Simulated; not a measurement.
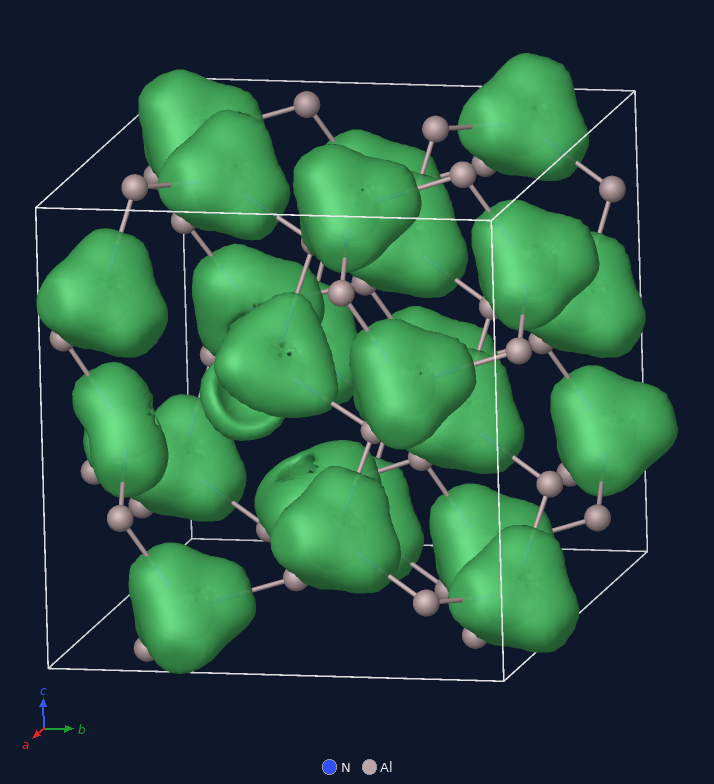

Figure. Al23N25 (cell charge +1, with a compensating background) (cell with a defect). Isosurface of the ELF at 0.75 (green), seen slightly off an axis. Core shells and regions of very low density are left out. Sticks mark near contacts.

The program warned that a starting moment wasn't kept; spin-polarised.

All numbers below come from DFT PBE, scalar-relativistic, plane waves, PAW.

Core electrons are frozen (PAW), and the valence fields are smoothed inside the atomic spheres.

```yaml
crystal:
  lattice:
    - [3.13021, -5.42168, 5.01804]
    - [3.13021, 5.42168, 5.01804]
    - [-6.26042, 0.00000, 5.01804]
  atoms:
    - { symbol: N, position: [0.68670, 0.35336, 0.52003] }
    - { symbol: Al, position: [0.99947, 0.66613, 0.83280] }
    - { symbol: Al, position: [0.33111, 0.50277, 0.66430] }
    - { symbol: Al, position: [0.83610, 0.49763, 0.16444] }
    - { symbol: Al, position: [0.16751, 0.33263, 0.99894] }
    - { symbol: Al, position: [0.49773, 0.66959, 0.33487] }
    - { symbol: Al, position: [0.83096, 0.99778, 0.66944] }
    - { symbol: Al, position: [0.16561, 0.83417, 0.49930] }
    - { symbol: Al, position: [0.50154, 0.16440, 0.83626] }
    - { symbol: Al, position: [0.66596, 0.83227, 0.00084] }
    - { symbol: Al, position: [0.00293, 0.16821, 0.33106] }
    - { symbol: Al, position: [0.33362, 0.00029, 0.16696] }
    - { symbol: Al, position: [0.65448, 0.49821, 0.84225] }
    - { symbol: Al, position: [0.00055, 0.83457, 0.16550] }
    - { symbol: Al, position: [0.33216, 0.66722, 0.00124] }
    - { symbol: Al, position: [0.83154, 0.67559, 0.48781] }
    - { symbol: Al, position: [0.16827, 0.50095, 0.33180] }
    - { symbol: Al, position: [0.49846, 0.83494, 0.66762] }
    - { symbol: Al, position: [0.83428, 0.16513, 0.00160] }
    - { symbol: Al, position: [0.16791, 0.99883, 0.83388] }
    - { symbol: Al, position: [0.50058, 0.33267, 0.17146] }
    - { symbol: Al, position: [0.66600, 0.00479, 0.33391] }
    - { symbol: Al, position: [0.00892, 0.32114, 0.66488] }
    - { symbol: Al, position: [0.33812, 0.16724, 0.49934] }
    - { symbol: N, position: [0.77278, 0.43944, 0.60611] }
    - { symbol: N, position: [0.12585, 0.79252, 0.95918] }
    - { symbol: N, position: [0.45782, 0.62771, 0.79280] }
    - { symbol: N, position: [0.96105, 0.62614, 0.29115] }
    - { symbol: N, position: [0.29480, 0.46004, 0.12585] }
    - { symbol: N, position: [0.62531, 0.79610, 0.46132] }
    - { symbol: N, position: [0.95947, 0.12449, 0.79438] }
    - { symbol: N, position: [0.29252, 0.96147, 0.62671] }
    - { symbol: N, position: [0.62798, 0.29197, 0.96277] }
    - { symbol: N, position: [0.79338, 0.95919, 0.12814] }
    - { symbol: N, position: [0.12943, 0.29465, 0.45864] }
    - { symbol: N, position: [0.46073, 0.12740, 0.29407] }
    - { symbol: N, position: [0.45585, 0.29506, 0.63516] }
    - { symbol: N, position: [0.79205, 0.62347, 0.95515] }
    - { symbol: N, position: [0.12182, 0.45872, 0.79014] }
    - { symbol: N, position: [0.62839, 0.46850, 0.28918] }
    - { symbol: N, position: [0.96207, 0.29311, 0.12582] }
    - { symbol: N, position: [0.29249, 0.62873, 0.45977] }
    - { symbol: N, position: [0.62644, 0.95915, 0.79540] }
    - { symbol: N, position: [0.95680, 0.78848, 0.62538] }
    - { symbol: N, position: [0.29376, 0.12654, 0.96033] }
    - { symbol: N, position: [0.45988, 0.79366, 0.12710] }
    - { symbol: N, position: [0.80183, 0.12251, 0.46172] }
    - { symbol: N, position: [0.12700, 0.96043, 0.29321] }
```

Describe the localisation domains.

Answer. The surface consists of one region between bonded N–N atoms (shared pairs), 24 regions on N in which the atom's valence shell and bonds are merged and one lobe on N, pointing away from the bonds (lone pairs), counted in one cell of 48 atoms. Any copies at cell faces, edges or corners count once.

Values along some short contacts:
N–N (1.30 Å): the ELF peaks at about 0.85 between the atoms (inside overlapping PAW spheres, so only a guide): a covalent bond. Al–N (1.86 Å): the ELF peaks at about 0.90 in the valence shell of N, 0.8 Å from its nucleus, and is about 0.85 at the midpoint.

A run of the PBE relaxation behind this (48 atoms in its input) needed 2.5 min (wall time) on 4 threads of Arm Neoverse V1, with a peak memory of 1.6 GiB. The command was `dft run input.yaml --threads 4 --pin off --max-ram 6144MiB --backend cpu --events-out ev --progress --plain --runs-dir out`. The host was shared, and the program was a development build.
